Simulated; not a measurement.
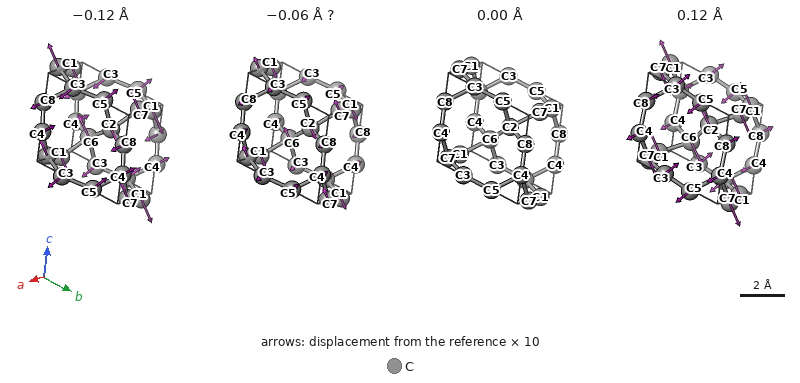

Energy scan for crystalline C (Im-3m), in which a normal mode at the zone centre (one arbitrary combination within a set of 3 degenerate modes) is frozen in with the cell fixed, the amplitude being the largest displacement of an atom. Style: ball-and-stick. Shown: the cell of the calculation, slightly off an axis. Purple arrows: displacements from the reference.

All numbers below come from an electronic-structure code, DFT LDA, scalar-relativistic, plane waves, PAW. Settings: plane-wave cutoff 420 eV; k-point mesh 8 × 8 × 8; occupations gaussian; smearing width 0.05 eV; no spin polarisation. Energies (free energies at the smearing named) are counted from the relaxed crystal.

```json
{"largest displacement (Å)": "−0.120", "ΔE (meV/cell)": "1792"}
{"largest displacement (Å)": "−0.090", "ΔE (meV/cell)": "1006"}
{"largest displacement (Å)": "−0.060", "ΔE (meV/cell)": "?"}
{"largest displacement (Å)": "−0.030", "ΔE (meV/cell)": "111"}
{"largest displacement (Å)": "0.000", "ΔE (meV/cell)": "0"}
{"largest displacement (Å)": "0.030", "ΔE (meV/cell)": "109"}
{"largest displacement (Å)": "0.060", "ΔE (meV/cell)": "434"}
{"largest displacement (Å)": "0.090", "ΔE (meV/cell)": "967"}
{"largest displacement (Å)": "0.105", "ΔE (meV/cell)": "1309"}
{"largest displacement (Å)": "0.120", "ΔE (meV/cell)": "1700"}
```

> Estimate the missing energy from the other rows, and compare with the calculation.

A straight line between the two neighbours gives 558 meV/cell. A cubic through the four nearest rows (−0.120, −0.090, −0.030, 0.000) gives, with Lagrange weights, (−0.1667)(1792) + (0.6667)(1006) + (0.6667)(111) + (−0.1667)(0) = 446 meV/cell. The calculation gives 445 meV/cell, so the cubic is 1 meV/cell too high and the straight line 113 meV/cell too high, as the curve bends upwards here.

The whole profile:

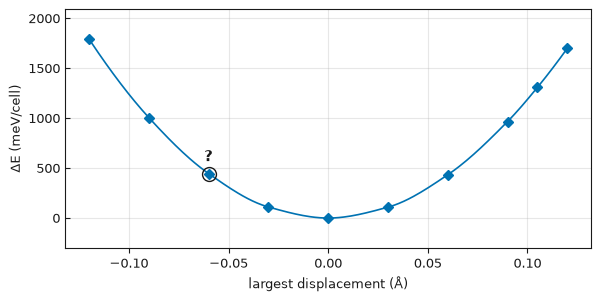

Wall time of the runs, where recorded: LDA single point (10 runs, 8 atoms), 1.6 to 3.5 s each; LDA phonon run, 38 s. They ran on 2 threads of AMD EPYC 9R45 (Zen 5) or Intel Xeon at 2.5 GHz (Skylake/Cascade Lake). Launch command: `dft run input.yaml --threads 2 --pin off --max-ram 5120MiB --backend cpu --events-out ev --progress --plain --runs-dir out`. This isn't a like-for-like benchmark. The hosts were shared, so the times are rough. The program was a development build.
